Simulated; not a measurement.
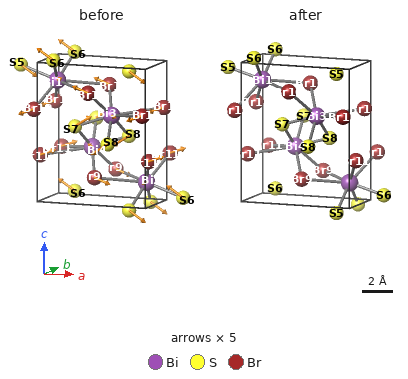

The structure of solid BiSBr (set up in Pnma) before (left) and after (right) a relaxation, at one scale. The orange arrows give the displacements, 5 times their true length.

The picture is a ball-and-stick view of the cell of the calculation, seen slightly off an axis.

Theory: DFT, PBE, plane-wave PAW, default files, scalar-relativistic. (plane-wave cutoff 420 eV; k-point mesh 4 × 7 × 3; occupations fermi dirac; smearing width 0.02 eV; no spin polarisation; atoms relaxed in a fixed cell; force threshold 0.02 eV/Å; at most 60 steps)

Q: What changed between the two?

A: The largest moves, 0.30 Å, are those of S5, S6, S7 and S8. S8 goes along [−2 0 −1]. By element the largest moves are S 0.30 Å, Br 0.25 Å, Bi 0.08 Å. The cell doesn't change. Some distances before and after: Bi1–Br10 3.687 → 3.425 Å, Bi1–S5 2.863 → 2.635 Å, Bi1–Br12 2.852 → 3.048 Å, Bi1–S6 2.674 → 2.714 Å. Among the angles between lasting bonds that change: S8–Bi3–Br10 171.2° → 159.1°, Br10–Bi3–Br10 89.3° → 82.3°, Bi4–Br9–Bi4 89.3° → 82.3°. The space group stays Pnma (No. 62). After 6 geometry steps the energy has fallen by 135 meV per atom. The largest force component goes from 1.3 to 0.0021 eV/Å.

Time and hardware: a run of the calculation behind this (12 atoms in its input) took 3 min of wall time on one thread of Arm Neoverse V1. Launch command: `dft run input.yaml --threads 1 --pin off --max-ram 2560MiB --backend cpu --events-out ev --progress --plain --runs-dir out`. The host was shared, and the program was a development build.
